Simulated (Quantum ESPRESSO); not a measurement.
## VO2: 7 runs along one coordinate

System: VO2 (P4₂/mnm, 6 atoms in the cell).
Method: Kohn-Sham DFT of a periodic cell, PBE, SSSP 1.3 efficiency PBE, spin-polarised (Quantum ESPRESSO 7.5).

The 7 runs differ only in the geometry, by an even scaling of the cell at fixed fractional positions. The structure derives from a Materials Project entry.

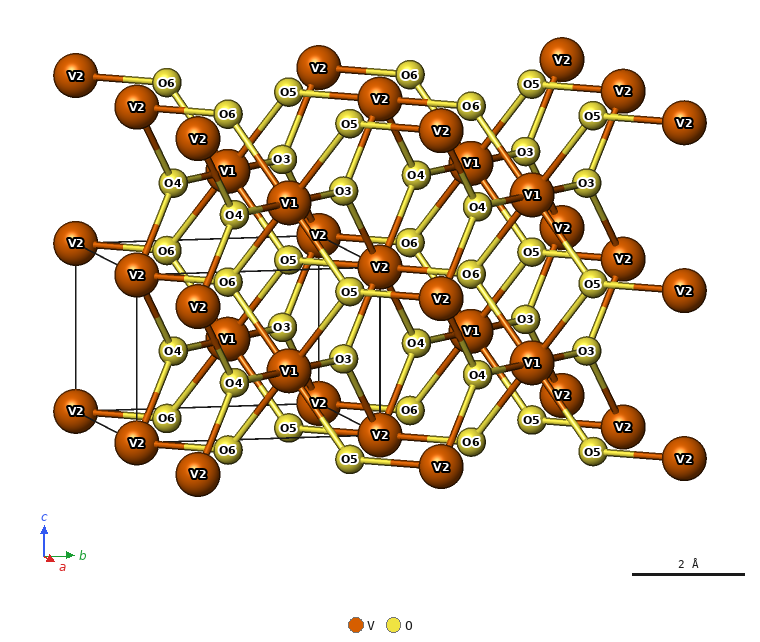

Figure 1. The structure of run 4 (ball-and-stick view of the cell of the calculation, repeated 2 × 2 × 2, seen slightly off an axis; atoms are numbered from 1 in the order of the input).

## Input file of run 4
```
&CONTROL
  calculation = 'scf'
  prefix = 'pwscf'
  outdir = './tmp'
  pseudo_dir = './pseudo'
  tprnfor = .true.
  tstress = .true.
  disk_io = 'low'
/
&SYSTEM
  ibrav = 0
  nat = 6
  ntyp = 2
  ecutwfc = 55
  ecutrho = 440
  nbnd = 37
  occupations = 'smearing'
  smearing = 'fd'
  degauss = 0.00367493
  nspin = 2
  starting_magnetization(1) = 0.1538
  starting_magnetization(2) = 0
/
&ELECTRONS
  conv_thr = 1.2d-09
  electron_maxstep = 120
  mixing_beta = 0.3
/
ATOMIC_SPECIES
V     50.9415 v_pbe_v1.4.uspp.F.UPF
O     15.9990 O.pbe-n-kjpaw_psl.0.1.UPF
CELL_PARAMETERS angstrom
   4.5072020454    0.0000000000    0.0000000000
   0.0000000000    4.5072020454    0.0000000000
   0.0000000000    0.0000000000    3.0444500000
ATOMIC_POSITIONS crystal
V      0.5000000000    0.5000000000    0.5000000000
V      0.0000000000    0.0000000000    0.0000000000
O      0.2003580000    0.7996420000    0.5000000000
O      0.7996420000    0.2003580000    0.5000000000
O      0.7003580000    0.7003580000    0.0000000000
O      0.2996420000    0.2996420000    0.0000000000
K_POINTS automatic
6 6 9 0 0 0
```

## File pp_density.in of run 4
```
&INPUTPP
  prefix = 'pwscf'
  outdir = './tmp'
  filplot = 'density.dat'
  plot_num = 0
/
&PLOT
  nfile = 1
  filepp(1) = 'density.dat'
  iflag = 3
  output_format = 6
  fileout = 'density.cube'
/
```

## File pp_potential.in of run 4
```
&INPUTPP
  prefix = 'pwscf'
  outdir = './tmp'
  filplot = 'potential.dat'
  plot_num = 11
/
&PLOT
  nfile = 1
  filepp(1) = 'potential.dat'
  iflag = 3
  output_format = 6
  fileout = 'potential.cube'
/
```

## File pp_spin.in of run 4
```
&INPUTPP
  prefix = 'pwscf'
  outdir = './tmp'
  filplot = 'spin.dat'
  plot_num = 6
/
&PLOT
  nfile = 1
  filepp(1) = 'spin.dat'
  iflag = 3
  output_format = 6
  fileout = 'spin.cube'
/
```

Command:
```bash
OMP_NUM_THREADS=1 mpirun -n 2 pw.x -nk 2 -in pw.in > pw.out
OMP_NUM_THREADS=1 mpirun -n 1 pp.x -in pp_density.in > pp_density.out
OMP_NUM_THREADS=1 mpirun -n 1 pp.x -in pp_potential.in > pp_potential.out
OMP_NUM_THREADS=1 mpirun -n 1 pp.x -in pp_spin.in > pp_spin.out
```

Run 6 has the same physical settings and fractional positions; its lattice vectors (Å) are:
```
   4.566514    0.000000    0.000000
   0.000000    4.566514    0.000000
   0.000000    0.000000    3.084513
```

## Results, with one run withheld

| run | volume per atom (Å³) | free energy per atom, from the lowest run given (meV) | pressure (GPa) |
| --- | --- | --- | --- |
| 1 | 9.689 | 3.28 | 5.00 |
| 2 | 9.896 | 0.00 | −0.31 |
| 3 | 10.102 | 3.19 | −5.04 |
| 4 | 10.308 | 12.16 | −9.27 |
| 5 | 10.514 | 26.26 | −13.05 |
| 6 | 10.720 | ? | ? |
| 7 | 10.926 | 67.75 | −19.40 |

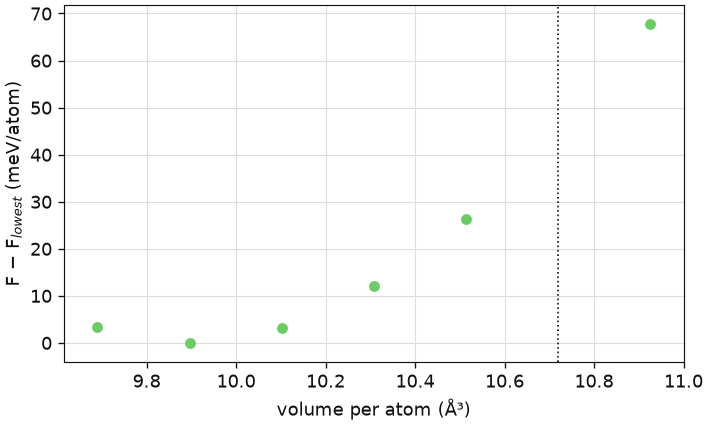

Figure 2. Free energy per atom of the runs given; the dotted line marks run 6.

Fit the runs given and predict run 6.

A cubic polynomial in V^(−2/3) (the Birch–Murnaghan form), fitted to the 6 runs given, misses them by at most 0.01 meV per atom. With x = V^(−2/3) − 0.21226 Å⁻², it reads F = 7.9321 − 3344 x + 3.504e+05 x² + 3.798e+05 x³ (meV per atom). At run 6 it gives 44.96 meV per atom, and the run itself gives 44.96. The slope of the fit gives a pressure −dF/dV of −16.19 GPa there, and the run prints −16.41 GPa. The two needn't agree exactly: the fit is approximate, and the printed stress carries an error of its own. The fit has its minimum at 9.893 Å³ per atom, where V d²F/dV² gives 241 GPa. Cell shape and fractional positions are held, so this is the stiffness under even scaling; the relaxed bulk modulus wasn't computed.

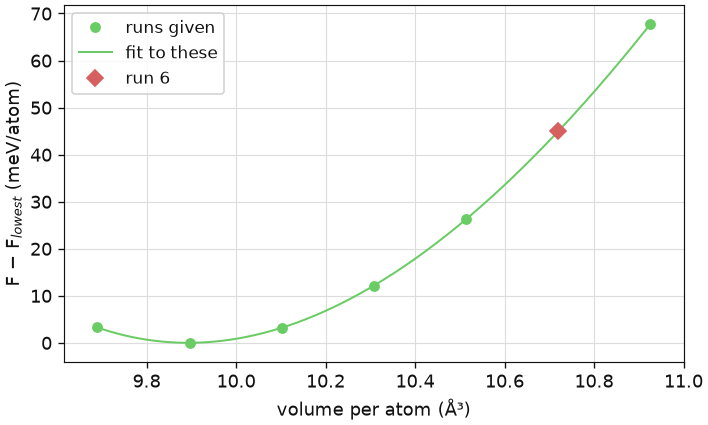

Figure 3. The fit and the withheld run.

## Some lines of the output (run 6)
```
[...]
     total energy              =    -457.23633761 Ry
     total energy              =    -457.24313091 Ry
     total energy              =    -457.24314703 Ry
     total energy              =    -457.24328553 Ry
     total energy              =    -457.24328888 Ry
     total energy              =    -457.24329287 Ry
     total energy              =    -457.24329299 Ry
     total energy              =    -457.24329307 Ry
     total energy              =    -457.24329308 Ry
     the Fermi energy is     9.4645 ev
!    total energy              =    -457.24329308 Ry
     The total energy is F=E-TS. E is the sum of the following terms:
     Computing stress (Cartesian axis) and pressure
          total   stress  (Ry/bohr**3)                   (kbar)     P=     -164.09
```

Notes on the run: negative rho.

Cost: 7 timed runs behind this (PBE single point; inputs of 6 atoms) took 1.9 to 2.4 min of wall time each (median 2.3 min), on 2 MPI ranks of Arm Neoverse V1. The hosts were shared, so the times are rough.
